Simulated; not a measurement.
Single-point calculation of EuWO₄ (part 1 of 2)

System: EuWO₄ (I4₁/a, 12 atoms in the cell).
Method: DFT, PBE, PAW, plane waves, scalar-relativistic, spin-polarised.

The structure derives from an entry of the Crystallography Open Database. It belongs to a series of runs on one base structure; here: parallel moments, plain SCF. Figures and captions count atoms from 1; the log counts them from 0 in places.

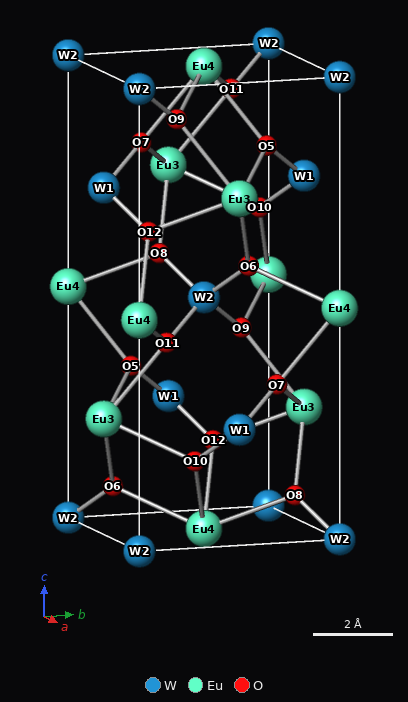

*The input geometry (ball-and-stick view of the cell 2 times as large as that of the calculation, set on its symmetry axes, seen slightly off an axis; atoms are numbered from 1 in the order of the input). An atom can appear more than once, as a periodic image.*

Results in brief:

```json
{"quantity": "outcome", "value": "converged"}
{"quantity": "space group (tolerance 0.01 Å)", "value": "I4₁/a (88)"}
{"quantity": "electrons treated", "value": "110"}
{"quantity": "free energy", "value": "−42853.9821 eV"}
{"quantity": "Fermi energy", "value": "12.124 eV"}
{"quantity": "gap on the k-point mesh", "value": "0.33 eV"}
{"quantity": "net moment of the cell", "value": "14.00 μB"}
{"quantity": "integrated absolute moment", "value": "14.12 μB"}
{"quantity": "pressure", "value": "5.94 GPa"}
{"quantity": "largest force (length of the vector)", "value": "1.431 eV/Å"}
{"quantity": "hardware", "value": "4 threads of Arm Neoverse V1, 24 GiB of memory available, shared host"}
{"quantity": "wall time", "value": "25 s (CPU time 89 s)"}
{"quantity": "peak memory", "value": "0.88 GiB"}
```

The program warns: the k-point mesh lowers the symmetry that the run can use. Semilocal DFT without U tends to delocalise the f electrons of such compounds and to underestimate the gap. Spin–orbit coupling is left out, which matters for W. The cell is under a pressure of 5.9 GPa at this level, so it is not at its volume of zero pressure.

The input:
```yaml
crystal:
  lattice:
    - [-2.70725, 2.70725, 5.9747]
    - [2.70725, -2.70725, 5.9747]
    - [2.70725, 2.70725, -5.9747]
  atoms:
    - { symbol: W, position: [0.75, 0.25, 0.5], spin: 1.0 }
    - { symbol: W, position: [0.0, 0.0, 0.0], spin: 1.0 }
    - { symbol: Eu, position: [0.25, 0.75, 0.5], spin: 7.0 }
    - { symbol: Eu, position: [0.5, 0.5, 0.0], spin: 7.0 }
    - { symbol: O, position: [0.5956, 0.471, 0.4032] }
    - { symbol: O, position: [0.221, 0.3178, 0.3754] }
    - { symbol: O, position: [0.0678, 0.1924, 0.5968] }
    - { symbol: O, position: [0.9424, 0.8456, 0.6246] }
    - { symbol: O, position: [0.1544, 0.779, 0.0968] }
    - { symbol: O, position: [0.529, 0.9322, 0.1246] }
    - { symbol: O, position: [0.6822, 0.0576, 0.9032] }
    - { symbol: O, position: [0.8076, 0.4044, 0.8754] }
magnetization:
  spin_polarized: true
hamiltonian:
  xc: pbe
  pseudopotentials: { kind: paw }
basis:
  ecutwfc: 420
kpoints:
  mp_grid: { grid: [3, 3, 4] }
scf:
  occupations: { method: gaussian, width: 0.03 }
  lower_state_search: "off"
output:
  forces: true
  stress: true
  write_density: true
  write_potential: true
  elf: true
  volumetric_format: npy
```

Launched with:
```bash
dft run input.yaml --threads 4 --pin off --max-ram 9216MiB --backend cpu --events-out ev --progress --plain --runs-dir out
```

What the program printed:
```
Warning: crystal.symmetry: narrowed to the stabiliser of the k-point mesh — unitary ops 8 → 2; excluded 6 operations that carry a point of the 3×3×4 mesh (shift [0, 0, 0]) off the mesh (the run samples exactly the mesh kpoints.mp_grid names, as under crystal.symmetry.detect: false, and its converged state has the mesh's symmetry, not the crystal's; ε∞, the Born charges and the force constants of a linear response (`dielectric:` by the response, `phonons.method: dfpt`) are averaged over those of the crystal's operations that the state keeps within a tolerance, where `mesh_tensors`, `unaveraged_element` or `gamma_mean_max_change_ev_ang2` stands beside them; a row that `dielectric.field_direction` solves alone is averaged likewise, with nothing beside; a Γ-centred mesh of equal divisions is mapped onto itself by every operation and keeps the whole group, as does a half-shifted one under kpoints.further_shifts: images)
Engine: dft, aarch64-unknown-linux-gnu
Pseudopotentials: kind: paw
Pseudopotential: W, paw, valence charge 14, recommended cutoff 420 eV (normal), W.paw
Pseudopotential: Eu, paw, valence charge 17, recommended cutoff 420 eV (normal), Eu.paw
Pseudopotential: O, paw, valence charge 6, recommended cutoff 420 eV (normal), O.paw
Functional definition: PBE
  parameter kappa = 0.804
  parameter beta = 0.06672455060314922
  exchange = pbe_x(kappa = kappa, mu = beta*pi^2/3)
  correlation = pbe_c(beta = beta)
Crystal: 12 atoms, lattice volume = 175.159 Å³
Basis set: ecut = 420 eV, 3427 PW (Γ), exchange–correlation on 96×96×96 points (8 copies of the dense FFT grid, shifted against one another)
Bands: 76, of which v1, the nominal top of the filled ones, is band 55 counted from 1 (54 counted from 0)
Symmetry: 2 space group operations
k-points: 19 of 36
Non-local potential: W, projectors of the file, l = 0: 3, l = 1: 2, l = 2: 2, l = 3: 1
Non-local potential: Eu, projectors of the file, l = 0: 3, l = 1: 2, l = 2: 2, l = 3: 3
Non-local potential: O, projectors of the file, l = 0: 2, l = 1: 2, l = 2: 1
PAW form: soft (Blöchl's): semilocal exchange-correlation on the pseudo side does not see the compensation charge
PAW one-centre angular grid: W, 590 points (default); XC on 64 Gauss nodes
PAW one-centre angular grid: Eu, 590 points (default); XC on 64 Gauss nodes
PAW one-centre angular grid: O, 110 points (default); XC on 64 Gauss nodes
Initial density: superposition of atomic densities (chi_scale 0.1, normalization cell, long waves kept (reshape's long-wave potential 0.07 eV rms))
Starting moments: Σ|m| = 16 μB on 4 of 12 sites
Initial wavefunctions: pseudopotential atomic-orbital guess
Functional: x = pbe(κ = 0.804, μ = 0.2195149727645171), c = pbe(β = 0.06672455060314922)
SCF iter   1: F=—  HF=-42856.831706 eV  |F-HF|=—  |Δ(HF+E_count)|=         —  Δρ=1.83e-1 (↑1.14e-1 ↓1.83e-1)  dr2=6.85e1  dr2_m=2.53e1  M=13.999 μB ∫|m|=14.062 μB  β_m=0.30  ethr=3.10e-3  ⟨swp⟩=6.3  Hψ=9955  notcnv=0  defer=13
preconditioner: auto → Kerker (q_TF=auto, 2.525 Å⁻¹)  [metal: Δε(μ)=0.006 eV  Ē_g=13.128 eV  σ=0.030 eV  W_gap=0.11  n_scr=36 (ndim 8)  ℏωp=26.6 eV  f_vac=0.000  D(μ)=37.86/eV (n_scr^D=694)]
spin=Collinear: Kerker preconditioning applied to the charge; magnetization (m = ρ↑ − ρ↓) channel mixes plain (no charge-response kernel on spin).
SCF iter   2: F=—  HF=-42856.107667 eV  |F-HF|=—  |Δ(HF+E_count)|=   7.24e-1  Δρ=2.11e-1 (↑2.11e-1 ↓1.25e-1)  dr2=1.67e1  dr2_m=4.35e1  M=14.000 μB ∫|m|=14.642 μB  β_m=0.30  ethr=3.10e-3  ⟨swp⟩=3.7  Hψ=6815  notcnv=0  defer=286
preconditioner: auto → Resta (q_TF=auto, 2.525 Å⁻¹)  ε∞=5.8  [insulator: Δε(μ)=3.130 eV  Ē_g=12.172 eV  σ=0.030 eV  W_gap=1.00  n_scr=36 (ndim 8)  ℏωp=26.6 eV  f_vac=0.000  D(μ)=0.00/eV (n_scr^D=0)  ε∞_Penn≈5.8]
spin=Collinear: Resta preconditioning applied to the charge; magnetization (m = ρ↑ − ρ↓) channel mixes plain (no charge-response kernel on spin).
SCF iter   3: F=—  HF=-42853.238295 eV  |F-HF|=—  |Δ(HF+E_count)|=    2.87e0  Δρ=1.31e-1 (↑1.31e-1 ↓8.95e-2)  dr2=4.36e0  dr2_m=1.89e1  M=14.000 μB ∫|m|=14.544 μB  β_m=0.30  ethr=3.10e-3  ⟨swp⟩=5.1  Hψ=8228  notcnv=0  defer=365
SCF iter   4: F=—  HF=-42854.289266 eV  |F-HF|=—  |Δ(HF+E_count)|=    1.05e0  Δρ=8.59e-2 (↑8.59e-2 ↓6.90e-2)  dr2=5.10e1  dr2_m=9.01e-1  M=12.833 μB ∫|m|=12.895 μB  β_m=0.30  ethr=3.10e-3  ⟨swp⟩=4.7  Hψ=7067  notcnv=0  defer=421
SCF iter   5: F=—  HF=-42854.179554 eV  |F-HF|=—  |Δ(HF+E_count)|=   1.10e-1  Δρ=1.08e-1 (↑1.08e-1 ↓5.67e-2)  dr2=4.32e0  dr2_m=1.05e1  M=14.000 μB ∫|m|=14.484 μB  β_m=0.30  ethr=3.10e-3  ⟨swp⟩=5.9  Hψ=9226  notcnv=0  defer=316
SCF iter   6: F=—  HF=-42854.313066 eV  |F-HF|=—  |Δ(HF+E_count)|=   1.34e-1  Δρ=7.20e-2 (↑7.20e-2 ↓3.93e-2)  dr2=2.85e0  dr2_m=4.90e0  M=14.000 μB ∫|m|=14.402 μB  β_m=0.30  ethr=3.10e-3  ⟨swp⟩=4.7  Hψ=6171  notcnv=0  defer=343
SCF iter   7: F=—  HF=-42854.620077 eV  |F-HF|=—  |Δ(HF+E_count)|=   3.07e-1  Δρ=6.30e-2 (↑6.30e-2 ↓2.65e-2)  dr2=3.11e0  dr2_m=3.16e0  M=14.000 μB ∫|m|=14.350 μB  β_m=0.30  ethr=2.59e-3  ⟨swp⟩=2.8  Hψ=3457  notcnv=0  defer=346
SCF iter   8: F=—  HF=-42854.353699 eV  |F-HF|=—  |Δ(HF+E_count)|=   2.66e-1  Δρ=4.57e-2 (↑4.57e-2 ↓1.87e-2)  dr2=1.78e0  dr2_m=1.64e0  M=14.000 μB ∫|m|=14.297 μB  β_m=0.30  ethr=2.59e-3  ⟨swp⟩=4.6  Hψ=5938  notcnv=0  defer=382
SCF iter   9: F=—  HF=-42854.294075 eV  |F-HF|=—  |Δ(HF+E_count)|=   5.96e-2  Δρ=3.78e-2 (↑3.78e-2 ↓1.29e-2)  dr2=1.50e0  dr2_m=1.01e0  M=14.000 μB ∫|m|=14.261 μB  β_m=0.30  ethr=1.62e-3  ⟨swp⟩=3.2  Hψ=3468  notcnv=0  defer=382
Mixer restart at iter 9: flushing history
spin-set hold released at iteration 9 (site moments contracting): the magnetisation degrees of freedom join the quasi-Newton model from the next iteration; the mixer history was flushed
SCF iter  10: F=—  HF=-42854.002600 eV  |F-HF|=—  |Δ(HF+E_count)|=   2.91e-1  Δρ=1.39e-2 (↑1.39e-2 ↓9.36e-3)  dr2=1.39e-1  dr2_m=2.09e-1  M=14.000 μB ∫|m|=14.202 μB  β_m=0.36  ethr=1.36e-3  ⟨swp⟩=4.4  Hψ=5272  notcnv=0  defer=404
SCF iter  11: F=—  HF=-42853.983319 eV  |F-HF|=—  |Δ(HF+E_count)|=   1.93e-2  Δρ=6.19e-3 (↑6.19e-3 ↓5.23e-3)  dr2=2.71e-2  dr2_m=4.96e-2  M=14.000 μB ∫|m|=14.157 μB  β_m=0.49  ethr=1.27e-4  ⟨swp⟩=3.6  Hψ=3828  notcnv=0  defer=405
SCF iter  12: F=—  HF=-42853.980842 eV  |F-HF|=—  |Δ(HF+E_count)|=   2.48e-3  Δρ=1.03e-3 (↑7.26e-4 ↓1.03e-3)  dr2=2.48e-3  dr2_m=7.66e-4  M=14.000 μB ∫|m|=14.130 μB  β_m=0.75  ethr=2.46e-5  ⟨swp⟩=3.2  Hψ=5172  notcnv=0  defer=405
SCF iter  13: F=—  HF=-42853.982501 eV  |F-HF|=—  |Δ(HF+E_count)|=   1.66e-3  Δρ=1.24e-3 (↑1.24e-3 ↓2.64e-4)  dr2=2.98e-3  dr2_m=5.44e-4  M=14.000 μB ∫|m|=14.118 μB  β_m=0.74  ethr=2.25e-6  ⟨swp⟩=2.8  Hψ=4775  notcnv=0  defer=405
SCF iter  14: F=—  HF=-42853.982295 eV  |F-HF|=—  |Δ(HF+E_count)|=   2.06e-4  Δρ=5.98e-4 (↑5.98e-4 ↓1.81e-4)  dr2=6.63e-4  dr2_m=1.57e-4  M=14.000 μB ∫|m|=14.124 μB  β_m=0.66  ethr=2.25e-6  ⟨swp⟩=2.8  Hψ=4349  notcnv=0  defer=405
SCF iter  15: F=—  HF=-42853.982253 eV  |F-HF|=—  |Δ(HF+E_count)|=   4.12e-5  Δρ=2.13e-4 (↑2.13e-4 ↓5.76e-5)  dr2=9.52e-5  dr2_m=1.89e-5  M=14.000 μB ∫|m|=14.121 μB  β_m=0.83  ethr=6.03e-7  ⟨swp⟩=2.1  Hψ=2867  notcnv=0  defer=405
SCF iter  16: F=—  HF=-42853.982072 eV  |F-HF|=—  |Δ(HF+E_count)|=   1.81e-4  Δρ=1.07e-4 (↑1.07e-4 ↓2.83e-5)  dr2=2.62e-5  dr2_m=4.66e-6  M=14.000 μB ∫|m|=14.119 μB  β_m=0.80  ethr=8.66e-8  ⟨swp⟩=2.1  Hψ=3952  notcnv=0  defer=405
SCF iter  17: F=—  HF=-42853.982072 eV  |F-HF|=—  |Δ(HF+E_count)|=   2.54e-7  Δρ=1.71e-5 (↑1.71e-5 ↓6.93e-6)  dr2=1.11e-6  dr2_m=8.20e-8  M=14.000 μB ∫|m|=14.120 μB  β_m=0.86  ethr=2.38e-8  ⟨swp⟩=1.6  Hψ=3208  notcnv=0  defer=405
SCF iter  18: F=-42853.982072 eV  HF=-42853.982072 eV  |F-HF|=6.93e-8  |Δ(HF+E_count)|=   4.07e-7  Δρ=3.20e-6 (↑3.20e-6 ↓2.27e-6)  dr2=7.94e-8  dr2_m=1.70e-9  M=14.000 μB ∫|m|=14.120 μB  ethr=9.09e-11  ⟨swp⟩=17.6  Hψ=25355  notcnv=0
SCF 1 converged in 18 iterations: F = -42853.982072 eV  dr2 = 7.94e-8
  greatest PAW one-centre occupation: 1.000 electrons in one spin orbital (limit 2), on the Eu atom at site 3 (counted from 0), in its partial waves of l = 0
```

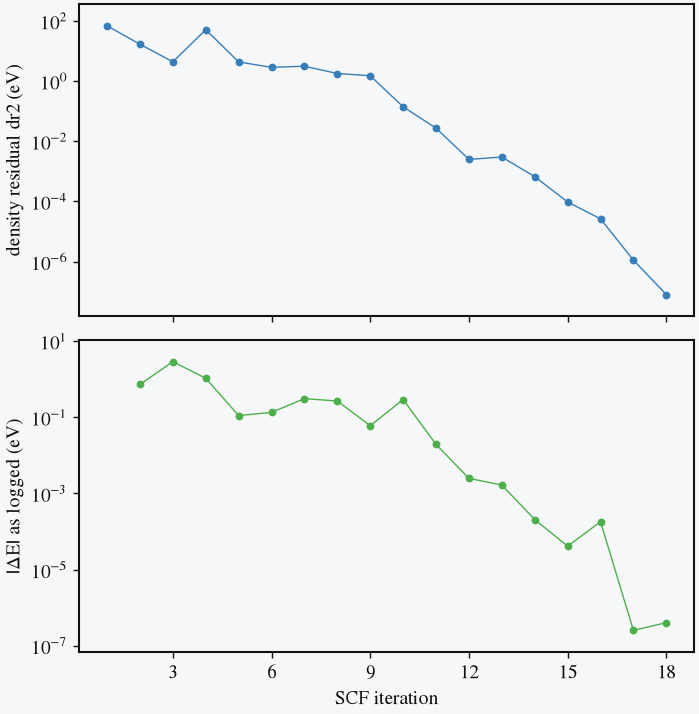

*Convergence of the self-consistent field: density residual dr2 and size of the energy change against the SCF iteration.*

The residual comes down, with one marked jump up, by a factor of about 10, at step 4.

```
SCF converged after 18 iterations
Magnetization: 14.0000 μB (62.0000 up, 48.0000 down)
Absolute magnetization: 14.1202 μB (∫|ρ↑−ρ↓|, with the PAW one-centre terms)
Spin contamination: 0.0112 ħ² per cell (⟨S²⟩ above its minimum at these occupations)
Per-site moments (μB) at R_I (Å): [(0.044644739149058164, 0.7328334022054815), (0.04464473914905787, 0.7328334022054815), (6.670668518819311, 1.0641423496106013), (6.670668518819314, 1.0641423496106015), (-0.006729478581406362, 0.7328334022054815), (-0.006740964946905288, 0.7328334022054817), (-0.006729719888015652, 0.7328334022054817), (-0.006754161173264233, 0.7328334022054818), (-0.006729478581406575, 0.7328334022054815), (-0.006740964946905225, 0.7328334022054815), (-0.00672971988801561, 0.7328334022054818), (-0.0067541611732639785, 0.7328334022054817)]
Free energy (F): -42853.982072 eV
Harris-Foulkes:  -42853.982072 eV  (|F-HF|=6.93e-8)
Internal energy: -42853.982072 eV  (E = F + TS)
E sigma→0 (E₀):  -42853.982072 eV
Fermi energy:    12.124301 eV
```
